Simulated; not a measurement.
A series of calculations on HfCo

## 1. Vibrations

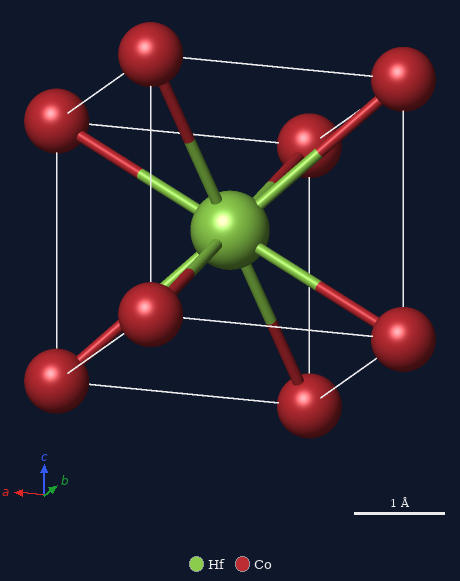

Phonons of solid HfCo relaxed at 25 GPa, at the zone centre. A ball-and-stick model of the cell of the calculation, seen from a free direction.

The calculation used an electronic-structure code, DFT PBEsol, scalar-relativistic, plane waves, PAW. Settings: plane-wave cutoff 420 eV; k-point mesh 14 × 14 × 14; occupations fermi dirac; smearing width 0.15 eV; target pressure 25 GPa; no spin polarisation.

The frequencies depend somewhat on the k-mesh and the smearing.

### Which optical modes does it have, at what frequencies, and is it stable there?

The calculation's cell holds 2 atoms, so there are 3 optical modes, in 1 level. The optical modes span T₁u. No level is unstable.

| level | symmetry | frequency (cm⁻¹) | activity |
| --- | --- | --- | --- |
| 1 | T₁u | 218 | infrared-active |

In this calculation the crystal has no gap, so free carriers would screen its infrared response.

The modes drawn as arrows (one member of each degenerate set):

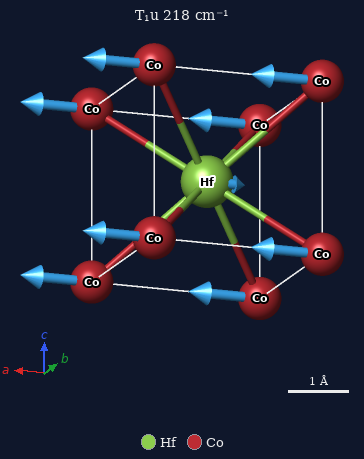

Limits of the set-up: an element that often carries a moment was run without spin polarisation.

## 2. One mode

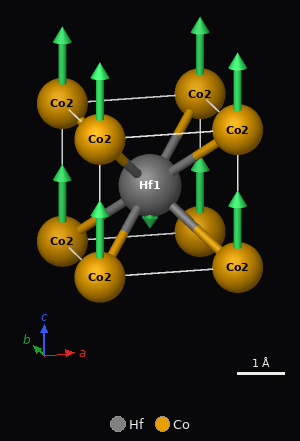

One vibrational mode of solid HfCo relaxed at 8 GPa at the zone centre. The green arrows give the relative displacements of the atoms. A ball-and-stick model of the cell of the calculation, seen slightly off an axis.

Theory: DFT PBEsol, scalar-relativistic, plane waves, PAW. Set-up: plane-wave cutoff 420 eV; k-point mesh 14 × 14 × 14; occupations fermi dirac; smearing width 0.15 eV; target pressure 8 GPa; no spin polarisation.

The frequencies depend somewhat on the k-mesh and the smearing.

What mode is this, and where does it lie in the spectrum?

Answer. This is the T₁u mode (triply degenerate; one member of the set is drawn) at 23.4 meV, the only optical level, infrared-active by symmetry. The Co sublattice moves against the Hf sublattice, along c; the kinetic energy is shared as Co 75 %, Hf 25 %. In this calculation the crystal has no gap, so free carriers would screen its infrared response.

Limits of the set-up: an element that often carries a moment was run without spin polarisation.

## 3. Softest mode

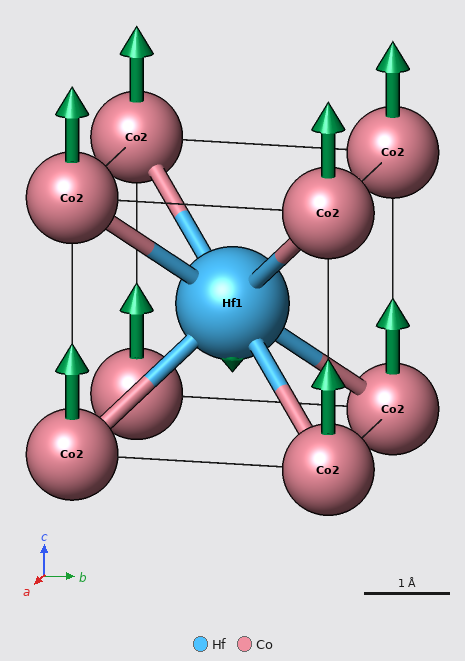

The lowest optical mode of solid HfCo, space group Pm-3m (No. 221), at the zone centre. The green arrows are the displacements of the atoms (eigenvector over the root of the mass), of arbitrary overall length and sign. A ball-and-stick model of the cell of the calculation, seen slightly off an axis.

Theory: DFT PBEsol, scalar-relativistic, plane waves, PAW.

The input:
```yaml
crystal:
  lattice:
    - [3.1114030434, 0.0, 0.0]
    - [0.0, 3.1114030434, 0.0]
    - [0.0, 0.0, 3.1114030434]
  atoms:
    - { symbol: Hf, position: [0.5, 0.5, 0.5] }
    - { symbol: Co, position: [0.0, 0.0, 0.0] }
basis:
  ecutwfc: 420
kpoints:
  mp_grid: { grid: [14, 14, 14] }
hamiltonian:
  xc: pbesol
scf:
  occupations: { method: fermi_dirac, width: 0.15 }
output:
  eigenvalues: true
phonons:
  method: dfpt
  eigenvectors: true
```

Launched with:
```bash
dft run input.yaml --threads 1 --pin off --max-ram 3072MiB --backend cpu --events-out ev --progress --plain --runs-dir out
```

The frequencies depend somewhat on the k-mesh and the smearing.

Is the structure stable against all modes at this point?

Answer. Yes: this softest mode has a real frequency, and so have all others here. That speaks for this wave vector alone: the rest of the zone isn't judged here. This is the T₁u mode (triply degenerate; one member of the set is drawn) at 171 cm⁻¹, the only optical level, infrared-active by symmetry. The Co sublattice moves against the Hf sublattice, along c; the kinetic energy is shared as Co 75 %, Hf 25 %. In this calculation the crystal has no gap, so free carriers would screen its infrared response.

Limits of the set-up: an element that often carries a moment was run without spin polarisation.

## 4. Softest mode

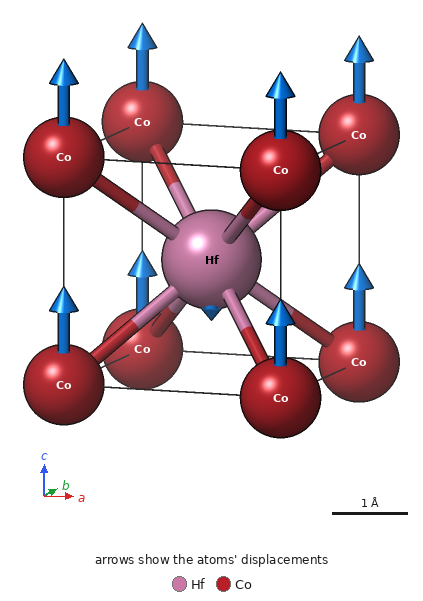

The lowest optical mode of a crystal of HfCo at 0.98 times its rest volume, space group Pm-3m (No. 221), at the zone centre. Displacements are drawn as blue arrows; their common scale and sign are arbitrary. A ball-and-stick model of the cell of the calculation, seen slightly off an axis.

These are results of DFT PBEsol, scalar-relativistic, plane waves, PAW, not measurements. (plane-wave cutoff 420 eV; k-point mesh 14 × 14 × 14; occupations fermi dirac; smearing width 0.15 eV; no spin polarisation)

The frequencies depend somewhat on the k-mesh and the smearing.

> Is the structure stable against all modes at this point?

Yes: this softest mode has a real frequency, and so have all others here. That speaks for this wave vector alone: the rest of the zone isn't judged here. This is the T₁u mode (triply degenerate; one member of the set is drawn) at 5.38 THz, the only optical level, infrared-active by symmetry. The Co sublattice moves against the Hf sublattice, along c; the kinetic energy is shared as Co 75 %, Hf 25 %. In this calculation the crystal has no gap, so free carriers would screen its infrared response.

Limits of the set-up: an element that often carries a moment was run without spin polarisation.

Cost: 4 timed runs behind this (PBEsol phonon) needed 61 to 87 s of wall time each, on one thread of Arm Neoverse V1 or Arm Neoverse V2. The hosts were shared, so the times are rough. The program was a development build.
